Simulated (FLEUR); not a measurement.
# Energy of HgTe along an even scaling of the cell

System: HgTe (F-43m, 2 atoms in the cell).
Method: Kohn-Sham DFT of a periodic cell, PBE, all-electron, no spin polarisation (FLEUR MaX-R8.1 (later development tree)).

The 7 runs differ only in the geometry, by an even scaling of the cell at fixed fractional positions. The structure derives from an entry of the Crystallography Open Database.

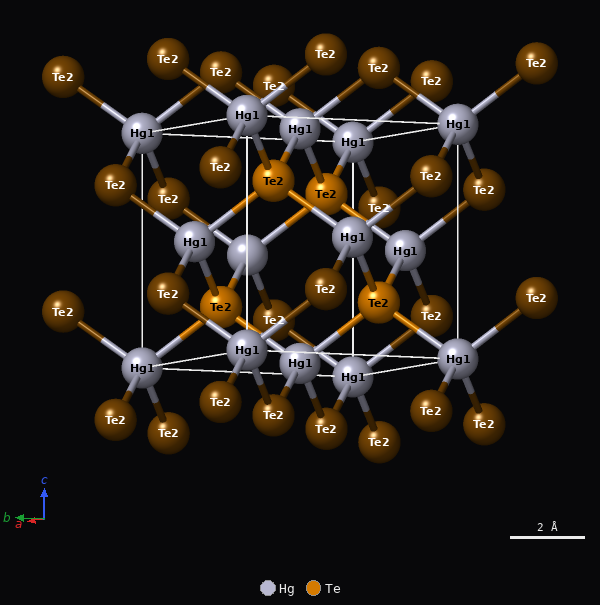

Figure 1. The structure of run 4 (ball-and-stick view of the cell 4 times as large as that of the calculation, set on its symmetry axes, seen at an oblique angle; neighbours outside the cell are drawn fainter; atoms are numbered from 1 in the order of the input).

## Input of run 4
```
<?xml version="1.0" encoding="UTF-8" standalone="no"?>
<fleurInput fleurInputVersion="0.39">
   <comment>
      HgTe                                                                                                
   </comment>
   <calculationSetup>
      <cutoffs Kmax="3.8" Gmax="11.8" GmaxXC="11.8" numbands="0"/>
      <scfLoop itmax="60" minDistance="0.00001" maxIterBroyd="15" imix="Anderson" alpha="0.05" precondParam="0.0" spinf="2.0" sdNocoIR="T"/>
      <coreElectrons ctail="T" frcor="F" kcrel="0" coretail_lmax="0"/>
      <xcFunctional name="pbe" relativisticCorrections="F"/>
      <magnetism jspins="1"/>
      <soc l_soc="F" theta="0.0" phi="0.0" spav="F"/>
      <expertModes spex="0" secvar="F"/>
      <geometryOptimization l_f="T" forcealpha="1.0" forcemix="BFGS" epsdisp="0.0005" epsforce="0.0002"/>
      <ldaU l_linMix="F" mixParam="0.05" spinf="1.0"/>
   </calculationSetup>
   <cell>
      <bzIntegration valenceElectrons="42.0" mode="hist" fermiSmearingEnergy="0.00183747">
         <kPointListSelection listName="default-1"/>
         <!-- k-points included here -->
         <xi:include xmlns:xi="http://www.w3.org/2001/XInclude" href="kpts.xml"> </xi:include>
      </bzIntegration>
      <!-- symmetry operations included here -->
      <xi:include xmlns:xi="http://www.w3.org/2001/XInclude" href="sym.xml"> </xi:include>
      <bulkLattice scale="1.0">
         <bravaisMatrix>
            <row-1>    0.0000000000000000     6.0745246275267002     6.0745246275267002</row-1>
            <row-2>    6.0745246275267002     0.0000000000000000     6.0745246275267002</row-2>
            <row-3>    6.0745246275267002     6.0745246275267002     0.0000000000000000</row-3>
         </bravaisMatrix>
      </bulkLattice>
   </cell>
   <atomSpecies>
      <species name="Mercury (Hg)" element="Hg" atomicNumber="80">
         <mtSphere radius="2.3" gridPoints="783" logIncrement="0.017"/>
         <atomicCutoffs lmax="9" lnonsphr="7"/>
         <electronConfig flipSpins="F">
            <coreConfig>(1s1/2) (2s1/2) (2p1/2) (2p3/2) (3s1/2) (3p1/2) (3p3/2) (4s1/2) (3d3/2) (3d5/2) (4p1/2) (4p3/2) (4d3/2) (4d5/2) (4f5/2) (4f7/2)</coreConfig>
            <valenceConfig>(5s1/2) (5p1/2) (5p3/2) (6s1/2) (5d3/2) (5d5/2)</valenceConfig>
         </electronConfig>
         <energyParameters s="6" p="6" d="5" f="5"/>
         <lo type="SCLO" l="0" n="5" eDeriv="0"/>
         <lo type="SCLO" l="1" n="5" eDeriv="0"/>
         <lo type="SCLO" l="1" n="5" eDeriv="1"/>
         <lo type="SCLO" l="2" n="5" eDeriv="2"/>
         <lo type="SCLO" l="3" n="5" eDeriv="2"/>
      </species>
      <species name="Tellurium (Te)" element="Te" atomicNumber="52">
         <mtSphere radius="2.43" gridPoints="829" logIncrement="0.016"/>
         <atomicCutoffs lmax="10" lnonsphr="8"/>
         <electronConfig flipSpins="F">
            <coreConfig>(1s1/2) (2s1/2) (2p1/2) (2p3/2) (3s1/2) (3p1/2) (3p3/2) (4s1/2) (3d3/2) (3d5/2)</coreConfig>
            <valenceConfig>(4p1/2) (4p3/2) (5s1/2) (4d3/2) (4d5/2) (5p1/2) (5p3/2)</valenceConfig>
            <stateOccupation state="(5p1/2)" spinUp="0.666667" spinDown="0.666667"/>
            <stateOccupation state="(5p3/2)" spinUp="1.333333" spinDown="1.333333"/>
         </electronConfig>
         <energyParameters s="5" p="5" d="5" f="4"/>
         <lo type="SCLO" l="1" n="4" eDeriv="0"/>
         <lo type="SCLO" l="1" n="4" eDeriv="1"/>
         <lo type="SCLO" l="2" n="4" eDeriv="0"/>
         <lo type="SCLO" l="2" n="4" eDeriv="1"/>
         <lo type="SCLO" l="0" n="5" eDeriv="2"/>
         <lo type="SCLO" l="3" n="4" eDeriv="2"/>
      </species>
   </atomSpecies>
   <atomGroups>
      <atomGroup species="Mercury (Hg)">
         <relPos label="                   1">.0000000000 .0000000000 .0000000000</relPos>
         <force calculate="T" relaxXYZ="TTT"/>
      </atomGroup>
      <atomGroup species="Tellurium (Te)">
         <relPos label="                   2">-1.000/4.000 -1.000/4.000 -1.000/4.000</relPos>
         <force calculate="T" relaxXYZ="TTT"/>
      </atomGroup>
   </atomGroups>
   <output dos="F" band="F" slice="F">
      <checks vchk="F" cdinf="F"/>
      <bandDOS minEnergy="-.5*Htr" maxEnergy="0.5*Htr" sigma="0.015" storeEVData="T"/>
      <vacuumDOS vacdos="F" integ="F" star="F" nstars="0" locx1="0.0" locy1="0.0" locx2="0.0" locy2="0.0" nstm="0" tworkf="0.0"/>
      <unfoldingBand unfoldBand="F" supercellX="1" supercellY="1" supercellZ="1"/>
      <plotting iplot="0" polar="F">
         <plot TwoD="T" vec1="  1.0  0.0  0.0" vec2="  0.0  1.0  0.0" vec3="  0.0  0.0  1.0" zero="  0.0  0.0  0.0" file="plot"/>
      </plotting>
      <chargeDensitySlicing numkpt="0" minEigenval="0.0" maxEigenval="0.0" nnne="0" pallst="F"/>
      <specialOutput eonly="F"/>
      <moessbauerParams electricFieldGradient="T" isomerShift="T" coreHyperfine="T" valenceHyperfine="T"/>
      <magneticCircularDichroism mcd="F" energyLo="-10.0" energyUp="0.0"/>
   </output>
  <!-- We include the file relax.xml here to enable relaxations (see documentation) -->
  <xi:include xmlns:xi="http://www.w3.org/2001/XInclude" href="relax.xml"> <xi:fallback/> </xi:include>
</fleurInput>
```

Command:
```bash
inpgen -f crystal.txt -profile fastHighL; fleur_MPI
```

Lattice vectors (Å) and fractional positions of run 4:
```
   0.000000    3.214500    3.214500
   3.214500    0.000000    3.214500
   3.214500    3.214500    0.000000
Hg  0.000000  0.000000  0.000000
Te  0.750000  0.750000  0.750000
```

Run 6 has the same physical settings and fractional positions; its lattice vectors (Å) are:
```
   0.000000    3.256801    3.256801
   3.256801    0.000000    3.256801
   3.256801    3.256801    0.000000
```

## Results, with one run withheld

| run | volume per atom (Å³) | free energy per atom, from the lowest run given (meV) |
| --- | --- | --- |
| 1 | 31.223 | 117.28 |
| 2 | 31.887 | 85.30 |
| 3 | 32.551 | 58.68 |
| 4 | 33.215 | 37.55 |
| 5 | 33.880 | 20.55 |
| 6 | 34.544 | ? |
| 7 | 35.208 | 0.00 |

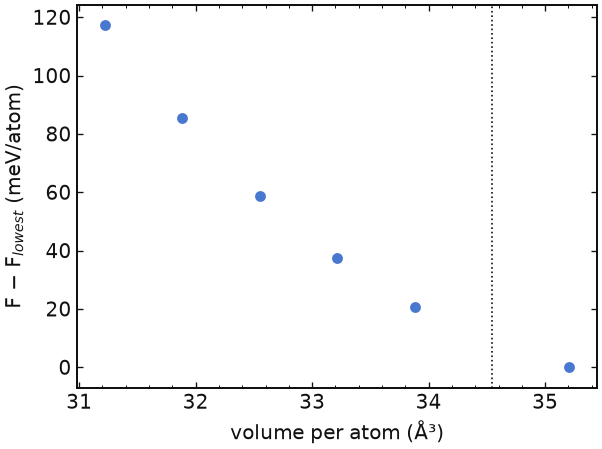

Figure 2. Free energy per atom of the runs given; the dotted line marks run 6.

What should run 6 give?

A cubic polynomial in V^(−2/3) (the Birch–Murnaghan form), fitted to the 6 runs given, misses them by at most 0.17 meV per atom. With x = V^(−2/3) − 0.09729 Å⁻², it reads F = 45.236 + 15978 x + 1.2139e+06 x² − 5.9856e+06 x³ (meV per atom). At run 6 it gives 8.30 meV per atom, and the run itself gives 8.31. The fit has no minimum inside this range.

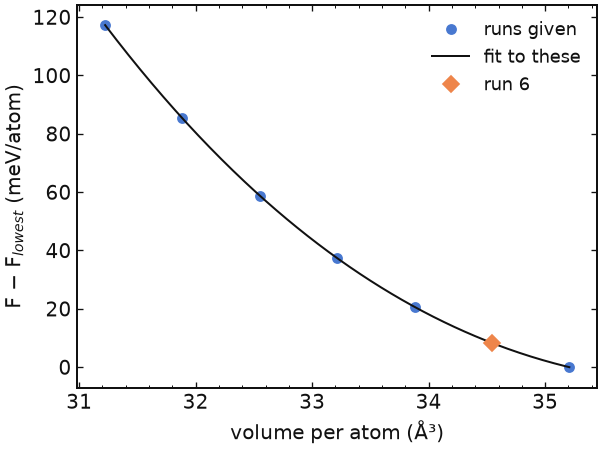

Figure 3. The fit and the withheld run.

## Output (run 6)
```
Welcome to FLEUR        (www.flapw.de)
      MaX-Release 8.1          (www.max-centre.eu)

 ========== k-point set info ==========
 Selected k-point list: default-1
 k-point list type: mesh
 7 x 7 x 7
 Number of k points: 20

 ------------Calculation Setup---------------------------
 Number of MPI-tasks      :            1
 Number of PE/node        :            1
 Number of OMP-threads    :            1
 Most efficient MPI parallelization for:
           1           2           4           5          10          20
 Additional eigenvalue parallelization possible
 Number of basis functions:          528
 Approximate size of matrices (H+S) per k-point:         0.008 GB
 --------------------------------------------------------

 Iteration:     1   Distance:       8.57335625 me/bohr^3

 Iteration:     2   Distance:       7.92643434 me/bohr^3

 Iteration:     3   Distance:       3.98529656 me/bohr^3

 Iteration:     4   Distance:       1.10213268 me/bohr^3

 Iteration:     5   Distance:       0.89014928 me/bohr^3

 Iteration:     6   Distance:       0.13961055 me/bohr^3

 Iteration:     7   Distance:       0.05860626 me/bohr^3

 Iteration:     8   Distance:       0.03408033 me/bohr^3

 Iteration:     9   Distance:       0.00525569 me/bohr^3

 Iteration:    10   Distance:       0.00271201 me/bohr^3

 Iteration:    11   Distance:       0.00131934 me/bohr^3

 Iteration:    12   Distance:       0.00022710 me/bohr^3

 Iteration:    13   Distance:       0.00025729 me/bohr^3

 Iteration:    14   Distance:       0.00001690 me/bohr^3

 Iteration:    15   Distance:       0.00000686 me/bohr^3

 ********************************************************************
 Run finished successfully
 Stop message:
   all done
 ********************************************************************
```

Notes: Spin–orbit coupling is left out, which matters for Hg.

Wall time of the runs with 2 atoms in the input: PBE equation of state (6 runs), 39 to 48 s each; PBE single point, 61 s. They ran on one thread of Arm Neoverse V2. The times give a sense of scale, and aren't a controlled comparison. The hosts were shared, so the times are rough.
